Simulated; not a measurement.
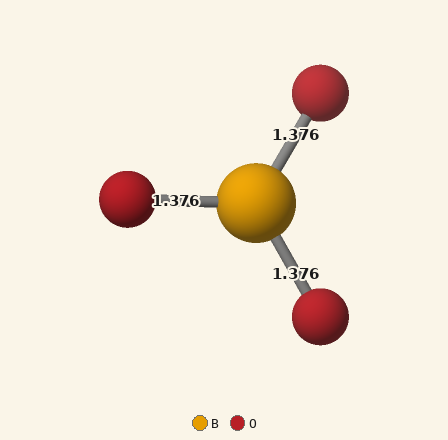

The surroundings of site B1 (at 0.333, 0.667, 0.417) in GaBO₃ in space group R-3c, with bond lengths in Å.

Origin of the cell: the geometry relaxed with DFT, PAW plane waves, r2scan.

```
CELL_PARAMETERS angstrom
4.57239 0.00000 0.00000
-2.28619 3.95980 0.00000
0.00000 0.00000 14.19636
ATOMIC_POSITIONS crystal
Ga 0.00000 0.00000 0.50000
Ga 0.66667 0.33333 0.33333
B 0.33333 0.66667 0.41667
B 0.00000 0.00000 0.25000
O 0.63434 0.96767 0.41667
O 0.03233 0.66667 0.41667
O 0.33333 0.36566 0.41667
O 0.69900 0.69900 0.25000
O 0.30100 0.00000 0.25000
O 0.00000 0.30100 0.25000
Ga 0.66667 0.33333 0.83333
Ga 0.33333 0.66667 0.66667
B 0.00000 0.00000 0.75000
B 0.66667 0.33333 0.58333
O 0.30100 0.30100 0.75000
O 0.69900 0.00000 0.75000
O 0.00000 0.69900 0.75000
O 0.36566 0.03233 0.58333
O 0.96767 0.33333 0.58333
O 0.66667 0.63434 0.58333
Ga 0.33333 0.66667 0.16667
Ga 0.00000 0.00000 0.00000
B 0.66667 0.33333 0.08333
B 0.33333 0.66667 0.91667
O 0.96767 0.63434 0.08333
O 0.36566 0.33333 0.08333
O 0.66667 0.03233 0.08333
O 0.03233 0.36566 0.91667
O 0.63434 0.66667 0.91667
O 0.33333 0.96767 0.91667
```

Bond valence s = exp((R0 − d)/b), R0 fitted to published crystal structures with b = 0.37 Å; R0 in Å: B3+–O 1.365.

### Calculate the bond-valence sum of B1 from the bonds drawn.

3 × 0.971 = 2.91 v.u., against a formal valence of 3: a close match.

Further R0 (Å): Ga3+–O 1.718.

### And over the whole structure?

```csv
site,"x, y, z",formal valence,bond-valence sum,difference
Ga1,"0.000, 0.000, 0.500",+3,3.00,0.00
B1,"0.333, 0.667, 0.417",+3,3.05,0.05
O1,"0.634, 0.968, 0.417",−2,2.02,0.02
```

These sums include all anions within 5 Å. The global instability index (root mean square of the differences over all atoms) is 0.03 v.u.: little strain.

The run behind this (10 atoms in its input) took 78 s (wall time) on 2 threads (processor not recorded). Launch command: `dft run input.yaml --threads 2 --pin off --max-ram 2560MiB --backend cpu --events-out ev --progress --plain --runs-dir out`. The program was a development build.
